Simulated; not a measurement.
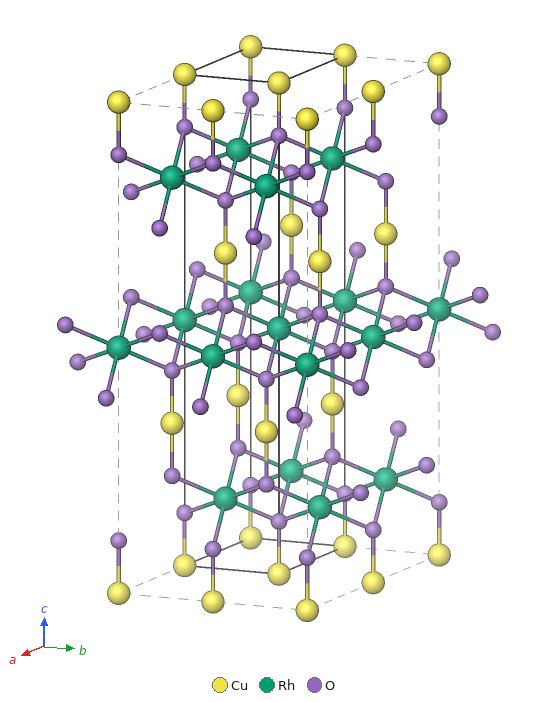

This ball-and-stick model is shown from a general direction. A block of 2×2×1 cells is shown, with one conventional unit cell in solid outline. A few atoms beyond the faces are included. Cell: a = 3.085 Å, b = 3.085 Å, c = 17.023 Å, α = 90.00°, β = 90.00°, γ = 120.00°.

What structure is drawn here?

- Its composition is CuRhO$_{2}$.
- The symmetry is that of R-3m (No. 166), on a rhombohedral (trigonal R) lattice.
- It adopts the structure known as delafossite (3R) type.
- Content of the cell: 3 Cu, 3 Rh, 6 O (Z = 3).
- Each Cu has two O in a linear arrangement at about 1.8 Å. Each Rh is bonded to six O in a distorted octahedral arrangement at about 2.0 Å. The O atoms are each bonded to three Rh and one Cu in a distorted tetrahedral arrangement (about 2.0 Å to Rh, 1.8 Å to Cu). Some metal-metal contacts may not be counted.
- The bonds build a three-dimensional framework.

It goes back to a structure listed in the Materials Project. It was relaxed with DFT, r2SCAN, plane waves, PAW.

Time and hardware: the r2SCAN relaxation behind this (4 atoms in its input) took 29 s of wall time on 2 threads of Arm Neoverse V2, with a peak memory of 0.52 GiB. The host was shared, and the program was a development build.
